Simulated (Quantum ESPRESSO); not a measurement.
**Energy of NdAl along an even scaling of the cell**

System: NdAl (2 atoms in the cell).
Method: Kohn-Sham DFT of a periodic cell, PBE, SSSP 1.3 efficiency PBE, spin-polarised (Quantum ESPRESSO 7.5).

The 7 runs differ only in the geometry, by an even scaling of the cell at fixed fractional positions. The structure derives from an entry of the Crystallography Open Database.

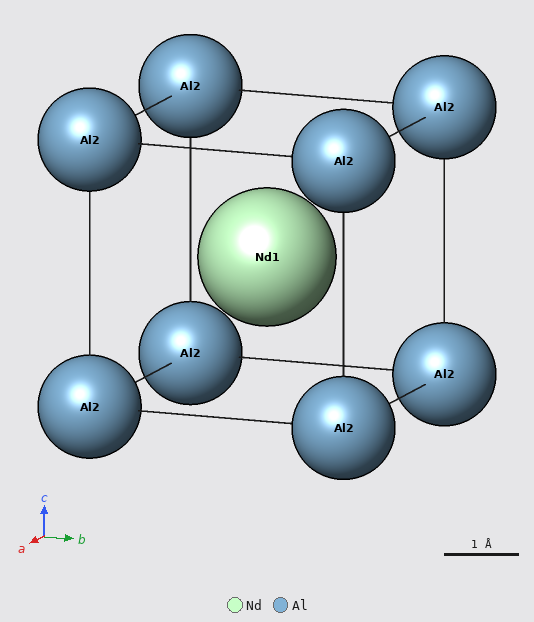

Figure 1. The structure of run 4 (spheres-only view of the cell of the calculation, seen slightly off an axis; atoms are numbered from 1 in the order of the input).

## Input of run 4
```
&CONTROL
  calculation = 'scf'
  prefix = 'pwscf'
  outdir = './tmp'
  pseudo_dir = './pseudo'
  tprnfor = .true.
  tstress = .true.
  disk_io = 'nowf'
/
&SYSTEM
  ibrav = 0
  nat = 2
  ntyp = 2
  ecutwfc = 55
  ecutrho = 440
  nbnd = 18
  occupations = 'smearing'
  smearing = 'fd'
  degauss = 0.00367493
  nspin = 2
  starting_magnetization(1) = 0.2143
  starting_magnetization(2) = 0
/
&ELECTRONS
  conv_thr = 4d-10
  electron_maxstep = 120
  mixing_beta = 0.3
/
ATOMIC_SPECIES
Nd   144.2420 Nd.paw.z_14.atompaw.wentzcovitch.v1.2.upf
Al    26.9815 Al.pbe-n-kjpaw_psl.1.0.0.UPF
CELL_PARAMETERS angstrom
   3.7300000000    0.0000000000    0.0000000000
   0.0000000000    3.7300000000    0.0000000000
   0.0000000000    0.0000000000    3.7300000000
ATOMIC_POSITIONS crystal
Nd     0.5000000000    0.5000000000    0.5000000000
Al     0.0000000000    0.0000000000    0.0000000000
K_POINTS automatic
7 7 7 0 0 0
```

Command:
```bash
OMP_NUM_THREADS=1 pw.x -in pw.in > pw.out
```

Run 5 differs from it as follows:
```diff
-   3.7300000000    0.0000000000    0.0000000000
-   0.0000000000    3.7300000000    0.0000000000
-   0.0000000000    0.0000000000    3.7300000000
+   3.7547027067    0.0000000000    0.0000000000
+   0.0000000000    3.7547027067    0.0000000000
+   0.0000000000    0.0000000000    3.7547027067
```

## Results, with one run withheld

| run | volume per atom (Å³) | free energy per atom, from the lowest run given (meV) | pressure (GPa) |
| --- | --- | --- | --- |
| 1 | 24.391 | 9.37 | 2.40 |
| 2 | 24.910 | 3.23 | 1.38 |
| 3 | 25.429 | 0.19 | 0.48 |
| 4 | 25.948 | 0.00 | −0.37 |
| 5 | 26.467 | ? | ? |
| 6 | 26.985 | 7.32 | −1.90 |
| 7 | 27.504 | 14.45 | −2.56 |

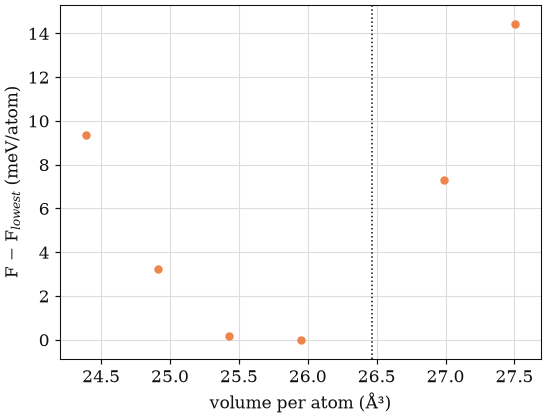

Figure 2. Free energy per atom of the runs given; the dotted line marks run 5.

Estimate the energy of run 5 from the others.

A cubic polynomial in V^(−2/3) (the Birch–Murnaghan form), fitted to the 6 runs given, misses them by under 0.01 meV per atom. With x = V^(−2/3) − 0.11446 Å⁻², it reads F = −0.20314 − 344.45 x + 5.749e+05 x² − 2.6224e+06 x³ (meV per atom). At run 5 it gives 2.45 meV per atom, and the run itself gives 2.44. The slope of the fit gives a pressure −dF/dV of −1.14 GPa there, and the run prints −1.15 GPa. The fit has its minimum at 25.722 Å³ per atom, where V d²F/dV² gives 41.7 GPa: the bulk modulus at this level, since symmetry fixes the shape and the positions.

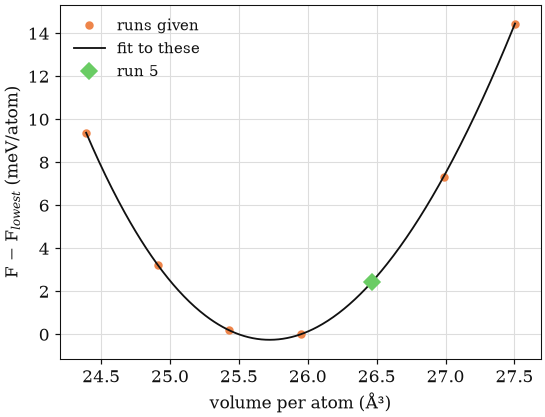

Figure 3. The fit and the withheld run.

## Some lines of the output (run 5)
```
[...]
     total energy              =    -576.93915978 Ry
     total energy              =    -576.93921480 Ry
     total energy              =    -576.93928737 Ry
     total energy              =    -576.93930416 Ry
     total energy              =    -576.93930505 Ry
     total energy              =    -576.93930834 Ry
     total energy              =    -576.93930865 Ry
     total energy              =    -576.93930884 Ry
     total energy              =    -576.93930885 Ry
     the Fermi energy is     9.6688 ev
!    total energy              =    -576.93930885 Ry
     The total energy is F=E-TS. E is the sum of the following terms:
     Computing stress (Cartesian axis) and pressure
          total   stress  (Ry/bohr**3)                   (kbar)     P=      -11.50
```

Cost: 7 timed runs behind this (PBE single point; inputs of 2 atoms) took 2.3 to 3 min of wall time each (median 2.7 min), on one thread of Arm Neoverse V1. The hosts were shared with other jobs, which can slow a run.
